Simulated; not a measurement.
## Run report: HfCr2, geometry relaxation (part 2 of 2)

The same run, continued: HfCr2 (Fd-3m, 6 atoms in the cell); DFT, PBE, plane waves, PAW, no spin polarisation; cutoff 420 eV, 10×10×10 k-mesh, fixed occupations. The structure derives from a Materials Project entry. Some settings of this run were made unusual or wrong on purpose.

Geometry of the input (Å; fractional positions):
```
0.0000  3.5246  3.5246
3.5246  0.0000  3.5246
3.5246  3.5246  0.0000
Hf 0.5000  0.5000  0.5000
Hf 0.7500  0.7500  0.7500
Cr 0.1250  0.1250  0.1250
Cr 0.6250  0.1250  0.1250
Cr 0.1250  0.6250  0.1250
Cr 0.1250  0.1250  0.6250
```

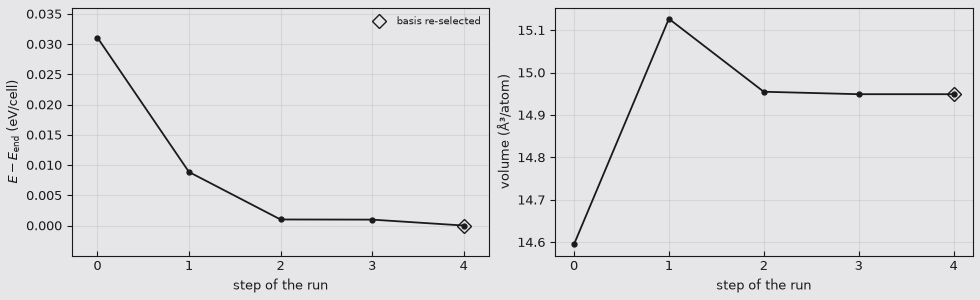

Fig. 1: Progress of the relaxation, step by step (the first geometry is step 0 here and step 1 in the log).

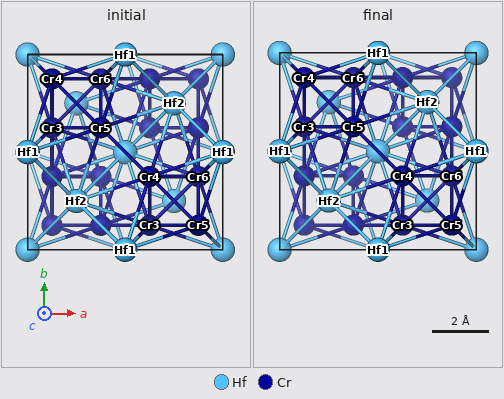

Fig. 2: Before (left) and after (right) the relaxation, at one scale (ball-and-stick view of the cell 4 times as large as that of the calculation, set on its symmetry axes, along the c axis). Over 3 geometry steps the energy falls by 30.1 meV per cell of the calculation. All forces vanish by symmetry, so only the cell relaxes. Pressure: 4.78 GPa at the start and 0.01 GPa at the end. No atom moves by more than 0.005 Å relative to the cell. Cell: a = b = c 7.049 → 7.106 Å (+0.8 %). Volume +2.4 %. Among the contacts that change: Hf1–Hf2 3.052 → 3.077 Å, Hf1–Cr3 2.922 → 2.946 Å, Cr3–Cr4 2.492 → 2.512 Å. The space group stays Fd-3m (No. 227). A last SCF at the same geometry on a re-selected plane-wave basis shifts the energy by −1.0 meV per cell of the calculation. (Atoms are counted from 1 in the order of the input.)

```
basis re-selected at this cell: Δ(F+E_penalty+E_count) = -9.729e-4 eV, ΔP = +0.011 GPa vs the last step (what re-selecting the basis moved, of the pressure what is left beyond the Pulay correction that the steps carried, after the strain that the cell walked since its last selection, with what the two solves' SCF thresholds leave and, on support functions, any second-order correction that the steps lacked; it is no measure of the basis error at this ecutwfc). This SCF's stress stands 1.06e-2 GPa from its target on what of the cell is left free (relax.cell.stress_tol is 5.00e-2 GPa) and its largest allowed force component is 3.33e-17 eV/Å (relax.f_tol is 1.00e-2 eV/Å): within both
SCF converged after 7 iterations
Free energy (F): -44954.067982 eV
Harris-Foulkes:  -44954.067982 eV  (|F-HF|=2.18e-11)
Internal energy: -44954.067982 eV  (E = F + TS)
E sigma→0 (E₀):  -44954.067982 eV
Fermi energy:    20.255884 eV
--- Per-component energies (eV) ---
  E_band       = -463.747871
  E_kinetic    = 2219.286465
  E_local      = -14598.045077  (includes V_loc(G=0)·N_el)
  E_nonlocal   = -2174.298369
  E_hartree    = 6725.377283
  E_xc         = -1160.713571
  E_vxc        = -1247.469248  (∫ρ·V_xc dr)
  E_paw        = -18635.070486  (= ΣΔE_a)
  E_vpaw       = 1886.022281  (= ΣTr[D̂ρ^β])
  E_aug_tail   = 0.001328  (compensation charges beyond the density's cutoff)
  E_ewald      = -17330.605556
  E_smearing   = -0.000000  (= −TS)
  E_closure    = 0.000000  (closes the sum)
  Σ components = -44954.067982   (vs F -44954.067982, Δ=0.00e0)
--- Forces (eV/Å), atoms counted from 1 ---
  atom   1  Hf     0.00000000     0.00000000     0.00000000
  atom   2  Hf    -0.00000000    -0.00000000    -0.00000000
  atom   3  Cr     0.00000000     0.00000000     0.00000000
  atom   4  Cr     0.00000000    -0.00000000     0.00000000
  atom   5  Cr     0.00000000     0.00000000     0.00000000
  atom   6  Cr     0.00000000    -0.00000000    -0.00000000
  max |Σ_I F_I| component: 3.47e-18 eV/Å
--- Stress (GPa, compression-positive) ---
        0.010617       0.000000       0.000000
        0.000000       0.010617       0.000000
        0.000000       0.000000       0.010617
  P = ⅓ Tr σ = 0.0106 GPa (0.106 kbar)
--- Band table (eV; the first three rows and the last of 47) ---
  k-point 0: bands = ["-51.9369", "-51.7938", "-51.7938", "-51.7938", "-41.6461", "-41.5861", "-23.7101", "-23.4022", "-23.4022", "-23.4022", "-23.3065", "-23.3065", "-23.0170", "-23.0170", "-23.0170", "-22.8602", "-22.8602", "-22.8602", "-10.4794", "-10.4794", "-10.4794", "-10.1772", "-10.1772", "-10.1772", "8.3827", "8.3988", "8.3988", "8.3988", "8.4072", "8.4072", "8.4072", "8.4316", "8.4316", "8.4316", "8.4405", "8.4405", "8.4405", "8.4434", "12.2145", "15.7209", "16.5439", "16.5439", "16.5439", "17.4876", "17.4876", "17.4876", "17.9587", "17.9587", "18.6978", "18.6978", "19.5943", "19.5943", "19.5943", "20.2455", "20.2455", "20.2455", "20.4954", "20.4954", "20.5733", "20.5733", "20.5733", "21.6655", "22.3590", "22.3590", "22.3590"]
  k-point 1: bands = ["-51.9343", "-51.7965", "-51.7938", "-51.7938", "-41.6450", "-41.5872", "-23.6972", "-23.3983", "-23.3964", "-23.3964", "-23.3036", "-23.3036", "-23.0236", "-23.0236", "-23.0170", "-22.8780", "-22.8627", "-22.8627", "-10.4818", "-10.4818", "-10.4771", "-10.1805", "-10.1744", "-10.1744", "8.3834", "8.3982", "8.3982", "8.3987", "8.4074", "8.4090", "8.4090", "8.4302", "8.4302", "8.4313", "8.4405", "8.4406", "8.4406", "8.4427", "12.3364", "15.7659", "16.5512", "16.5512", "16.5775", "17.3461", "17.5067", "17.5067", "17.9842", "17.9842", "18.7351", "18.7351", "19.4063", "19.4759", "19.4759", "20.2559", "20.2832", "20.2832", "20.5091", "20.5091", "20.5646", "20.6307", "20.6307", "21.2019", "22.2799", "22.2799", "22.3590"]
  k-point 2: bands = ["-51.9270", "-51.8039", "-51.7938", "-51.7938", "-41.6420", "-41.5903", "-23.6625", "-23.3846", "-23.3820", "-23.3820", "-23.2929", "-23.2929", "-23.0439", "-23.0439", "-23.0170", "-22.9291", "-22.8685", "-22.8685", "-10.4880", "-10.4880", "-10.4729", "-10.1876", "-10.1674", "-10.1674", "8.3855", "8.3977", "8.3977", "8.3985", "8.4078", "8.4123", "8.4123", "8.4270", "8.4270", "8.4304", "8.4401", "8.4401", "8.4406", "8.4411", "12.6918", "15.8518", "16.5768", "16.5768", "16.6709", "16.9998", "17.5783", "17.5783", "18.0541", "18.0541", "18.7723", "18.7723", "18.9797", "19.2495", "19.2495", "20.1521", "20.3433", "20.3433", "20.5336", "20.5336", "20.5418", "20.6875", "20.7809", "20.7809", "22.0187", "22.0187", "22.3590"]
  k-point 46: bands = ["-51.8657", "-51.8657", "-51.7939", "-51.7939", "-41.6164", "-41.6164", "-23.4094", "-23.4094", "-23.3022", "-23.3022", "-23.1934", "-23.1934", "-23.1851", "-23.1851", "-23.0788", "-23.0788", "-22.9244", "-22.9244", "-10.5381", "-10.5381", "-10.3300", "-10.3300", "-10.1191", "-10.1191", "8.3962", "8.3962", "8.4058", "8.4058", "8.4085", "8.4085", "8.4187", "8.4187", "8.4253", "8.4253", "8.4323", "8.4323", "8.4384", "8.4384", "15.6639", "15.6639", "15.9082", "15.9082", "17.4775", "17.4775", "17.6836", "17.6836", "18.0062", "18.0062", "18.2157", "18.2157", "18.7953", "18.7953", "18.8386", "18.8386", "19.3090", "19.3090", "20.0953", "20.0953", "21.0087", "21.0087", "21.3015", "21.3015", "22.0120", "22.0120", "22.5540"]
--- Relaxed structure (4 steps of the walk, 4 accepted, 1 SCFs on fresh bases) ---
  F+E_penalty+E_count = -44954.06798198 eV   max|allowed force component| = 3.335e-17 eV/Å   (the final SCF, on the basis selected at the relaxed cell)
  cell:  # Å, volume = 89.6936 Å³
    - [2.1575715927771363e-34, 3.5528516534230548, 3.5528516534230548]
    - [3.5528516534230548, 3.304030304982824e-34, 3.5528516534230548]
    - [3.5528516534230548, 3.5528516534230548, 2.929838918914964e-34]
  atoms:
    - { symbol: Hf, position: [0.5, 0.5, 0.5] }
    - { symbol: Hf, position: [0.75, 0.75, 0.75] }
    - { symbol: Cr, position: [0.125, 0.125, 0.125] }
    - { symbol: Cr, position: [0.625, 0.125, 0.125] }
    - { symbol: Cr, position: [0.125, 0.625, 0.125] }
    - { symbol: Cr, position: [0.125, 0.125, 0.625] }
```

**Trajectory as extended XYZ (Å, eV, eV/Å), 5 frames, from step=1 to step=5**
```
6
Lattice="0.0000 3.5246 3.5246 3.5246 0.0000 3.5246 3.5246 3.5246 0.0000" Properties=species:S:1:pos:R:3:forces:R:3 step=1 energy=-44954.03690 pressure_GPa=4.78
Hf    3.5246    3.5246    3.5246    0.0000   0.0000   0.0000
Hf    5.2869    5.2869    5.2869    0.0000   0.0000   0.0000
Cr    0.8811    0.8811    0.8811    0.0000   0.0000   0.0000
Cr    0.8811    2.6434    2.6434    0.0000   0.0000   0.0000
Cr    2.6434    0.8811    2.6434    0.0000   0.0000   0.0000
Cr    2.6434    2.6434    0.8811    0.0000   0.0000   0.0000
6
Lattice="0.0000 3.5669 3.5669 3.5669 0.0000 3.5669 3.5669 3.5669 0.0000" Properties=species:S:1:pos:R:3:forces:R:3 step=2 energy=-44954.05913 pressure_GPa=-2.20
Hf    3.5669    3.5669    3.5669    0.0000   0.0000   0.0000
Hf    5.3503    5.3503    5.3503    0.0000   0.0000   0.0000
Cr    0.8917    0.8917    0.8917    0.0000   0.0000   0.0000
Cr    0.8917    2.6752    2.6752    0.0000   0.0000   0.0000
Cr    2.6752    0.8917    2.6752    0.0000   0.0000   0.0000
Cr    2.6752    2.6752    0.8917    0.0000   0.0000   0.0000
6
Lattice="0.0000 3.5533 3.5533 3.5533 0.0000 3.5533 3.5533 3.5533 0.0000" Properties=species:S:1:pos:R:3:forces:R:3 step=3 energy=-44954.06698 pressure_GPa=-0.07
Hf    3.5533    3.5533    3.5533    0.0000   0.0000   0.0000
Hf    5.3300    5.3300    5.3300    0.0000   0.0000   0.0000
Cr    0.8883    0.8883    0.8883    0.0000   0.0000   0.0000
Cr    0.8883    2.6650    2.6650    0.0000   0.0000   0.0000
Cr    2.6650    0.8883    2.6650    0.0000   0.0000   0.0000
Cr    2.6650    2.6650    0.8883    0.0000   0.0000   0.0000
6
Lattice="0.0000 3.5529 3.5529 3.5529 0.0000 3.5529 3.5529 3.5529 0.0000" Properties=species:S:1:pos:R:3:forces:R:3 step=4 energy=-44954.06701 pressure_GPa=-0.00
Hf    3.5529    3.5529    3.5529    0.0000   0.0000   0.0000
Hf    5.3293    5.3293    5.3293    0.0000   0.0000   0.0000
Cr    0.8882    0.8882    0.8882    0.0000   0.0000   0.0000
Cr    0.8882    2.6646    2.6646    0.0000   0.0000   0.0000
Cr    2.6646    0.8882    2.6646    0.0000   0.0000   0.0000
Cr    2.6646    2.6646    0.8882    0.0000   0.0000   0.0000
6
Lattice="0.0000 3.5529 3.5529 3.5529 0.0000 3.5529 3.5529 3.5529 0.0000" Properties=species:S:1:pos:R:3:forces:R:3 step=5 energy=-44954.06798 pressure_GPa=0.01
Hf    3.5529    3.5529    3.5529    0.0000   0.0000   0.0000
Hf    5.3293    5.3293    5.3293    0.0000   0.0000   0.0000
Cr    0.8882    0.8882    0.8882    0.0000   0.0000   0.0000
Cr    0.8882    2.6646    2.6646    0.0000   0.0000   0.0000
Cr    2.6646    0.8882    2.6646    0.0000   0.0000   0.0000
Cr    2.6646    2.6646    0.8882    0.0000   0.0000   0.0000
```

**What the run reported**

| quantity | value |
| --- | --- |
| outcome | converged |
| space group (tolerance 0.01 Å) | Fd-3m (227) |
| electrons treated | 108 |
| free energy | −44954.0680 eV |
| Fermi energy | 20.256 eV |
| gap on the k-point mesh | none (metallic) |
| pressure | 0.01 GPa |
| final volume | 89.69 Å³ |
| largest force (length of the vector) at the end | under 0.001 eV/Å |
| final cell | a = 5.024 Å, b = 5.024 Å, c = 5.024 Å, α = 60.00°, β = 60.00°, γ = 60.00° |
| wall time | 91 s |
| peak memory | 0.51 GiB |

**Diagnosis**

A setting was made wrong on purpose: fixed occupations whatever the gap (`scf.occupations`). Fixed occupations are valid only where a gap stays open. The run converged all the same; its numbers are those of the faulty input and shouldn't be used. Notes on the run: filled and empty bands overlap.

Hardware used: one thread of Arm Neoverse V2. The host was shared, and the program was a development build.
